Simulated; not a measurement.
Input of the run:

```
crystal:
  lattice:
    - [4.7389008355, 0.0, 0.0]
    - [0.0, 5.1196105064, 0.0]
    - [0.0, 0.0, 5.6902450399]
  atoms:
    - { symbol: Hf, position: [0.0, 0.0, 0.5811086567] }
    - { symbol: Hf, position: [0.5, 0.5, 0.4188913433] }
    - { symbol: Ti, position: [0.0, 0.5, 0.9276027998] }
    - { symbol: Ti, position: [0.5, 0.0, 0.0723972002] }
    - { symbol: O, position: [0.7191465046, 0.160326024, 0.3544092851] }
    - { symbol: O, position: [0.7808534954, 0.660326024, 0.6455907149] }
    - { symbol: O, position: [0.2191465046, 0.339673976, 0.6455907149] }
    - { symbol: O, position: [0.2808534954, 0.839673976, 0.3544092851] }
    - { symbol: O, position: [0.2646318347, 0.3254774256, 0.1235032289] }
    - { symbol: O, position: [0.2353681653, 0.8254774256, 0.8764967711] }
    - { symbol: O, position: [0.7646318347, 0.1745225744, 0.8764967711] }
    - { symbol: O, position: [0.7353681653, 0.6745225744, 0.1235032289] }
basis:
  ecutwfc: 420
kpoints:
  mp_grid: { grid: [6, 6, 4] }
  band_path:
    path:
      - [[0.0, 0.0, 0.0], [0.5, 0.0, 0.0], [0.5, 0.5, 0.0], [0.0, 0.5, 0.0], [0.0, 0.0, 0.0], [0.0, 0.0, 0.5], [0.5, 0.0, 0.5], [0.5, 0.5, 0.5], [0.0, 0.5, 0.5], [0.0, 0.0, 0.5]]
      - [[0.5, 0.0, 0.0], [0.5, 0.0, 0.5]]
      - [[0.0, 0.5, 0.0], [0.0, 0.5, 0.5]]
      - [[0.5, 0.5, 0.0], [0.5, 0.5, 0.5]]
    npoints: 10
hamiltonian:
  xc: pbesol
scf:
  occupations: { method: gaussian, width: 0.02 }
  n_extra_bands: 30
output:
  forces: true
  stress: true
  eigenvalues: true
  populations: true
  dos: { projected: true, de: 0.02, nscf_kmesh: { grid: [9, 9, 6] } }
  bader: false
  write_density: true
  write_potential: true
  elf: true
  volumetric_format: npy
```

Run as:
```bash
dft run input.yaml --threads 4 --pin off --max-ram 8192MiB --backend cpu --events-out ev --progress --plain --runs-dir out
```

Predict the main features of the band structure and density of states. The path is Γ–X–S–Y–Γ–Z–U–R–T–Z|X–U|Y–T|S–R.

A semiconductor. The gap along this path is 2.60 eV and direct: both edges lie at Γ. The top valence level at Γ is a single band, not degenerate (spin aside). The next level lies only 0.07 eV lower. The top valence band spans 0.7 eV and the lowest conduction band 0.5 eV. The direct gaps are 3.21 eV at U, 3.80 eV at R and 3.16 eV at T.

The cell is at −7 GPa in this functional. Spin-orbit coupling is left out, which matters for Hf.

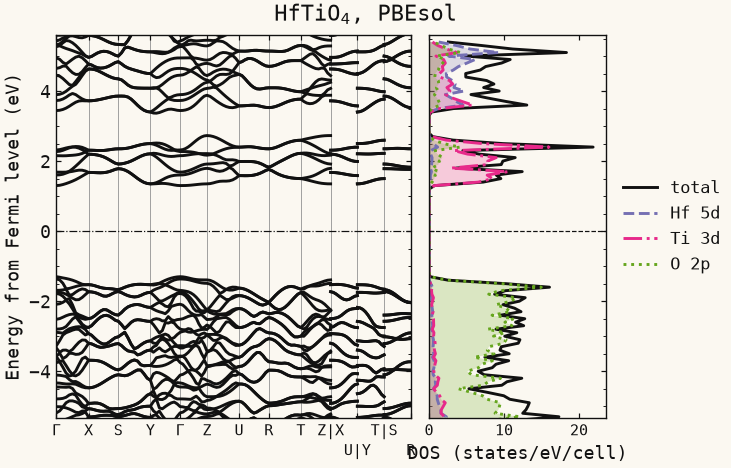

Band structure and density of states. Energies are counted from the Fermi level. The partial curves are projected on Löwdin-orthogonalised atomic shells.

Timing: the PBEsol single point behind this (12 atoms in its input) took 82 s of wall time on 4 threads of Intel Xeon Platinum 8375C (Ice Lake), with a peak memory of 1.3 GiB. The host was shared with other jobs. The program was a development build.
